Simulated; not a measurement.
The cell of ZnIn₂Te₄ (I-4, No. 82). Source of the atomic positions: coordinates from a relaxation with the program, DFT, PBEsol, plane waves, PAW.

```
CELL_PARAMETERS angstrom
6.10421 0.00000 0.00000
0.00000 6.10421 0.00000
0.00000 0.00000 12.31173
ATOMIC_POSITIONS crystal
Zn 0.00000 0.00000 0.00000
In 0.50000 0.50000 0.00000
In 0.50000 0.00000 0.25000
Te 0.79154 0.26847 0.13363
Te 0.76847 0.70846 0.36637
Te 0.23153 0.29154 0.36637
Te 0.20846 0.73153 0.13363
Zn 0.50000 0.50000 0.50000
In 0.00000 0.00000 0.50000
In 0.00000 0.50000 0.75000
Te 0.29154 0.76847 0.63363
Te 0.26847 0.20846 0.86637
Te 0.73153 0.79154 0.86637
Te 0.70846 0.23153 0.63363
```

Bond valence s = exp((R0 − d)/b), R0 fitted to published crystal structures with b = 0.37 Å; R0 in Å: Zn2+–Te 2.430; In3+–Te 2.672.

Calculate the bond-valence sums (anions within 5 Å).

```json
{"site": "Zn1", "x, y, z": "0.000, 0.000, 0.000", "formal valence": "+2", "bond-valence sum": "2.22", "difference": "0.22"}
{"site": "In1", "x, y, z": "0.500, 0.500, 0.000", "formal valence": "+3", "bond-valence sum": "2.81", "difference": "-0.19"}
{"site": "In2", "x, y, z": "0.500, 0.000, 0.250", "formal valence": "+3", "bond-valence sum": "2.75", "difference": "-0.25"}
{"site": "Te1", "x, y, z": "0.792, 0.268, 0.134", "formal valence": "−2", "bond-valence sum": "1.95", "difference": "-0.05"}
```

The global instability index (root mean square of the differences over all atoms) is 0.15 v.u.: moderate strain, common in real structures.

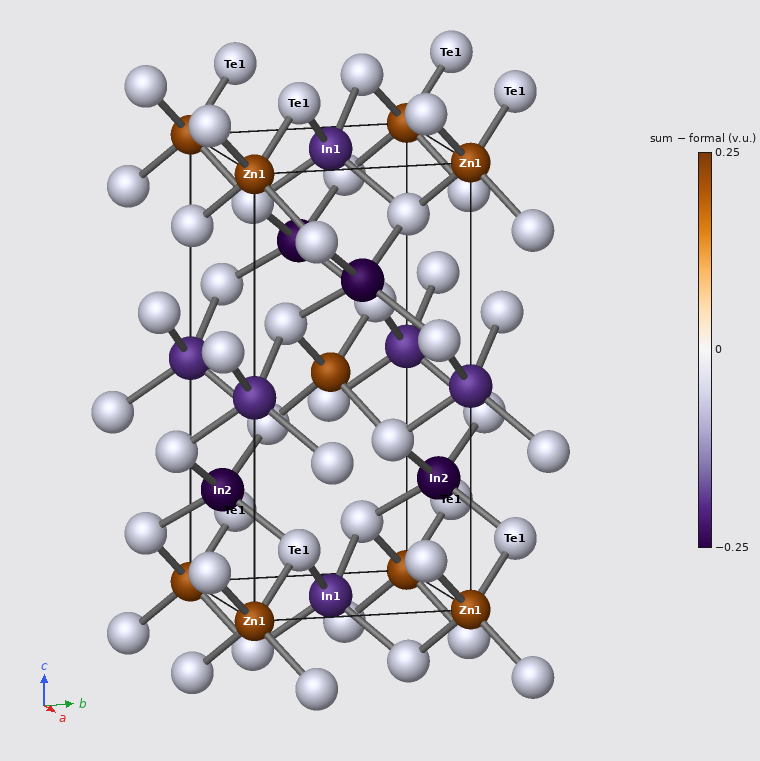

Atoms coloured by sum less the size of the formal valence, view slightly off an axis.

The PBEsol relaxation behind this (7 atoms in its input) took 72 s of wall time on 2 threads of AMD EPYC 7R13 (Zen 3), with a peak memory of 1 GiB. The command was `dft run input.yaml --threads 2 --pin off --max-ram 20275MiB --backend cpu --events-out ev --progress --plain --runs-dir out`. The host was shared, and the program was a development build.
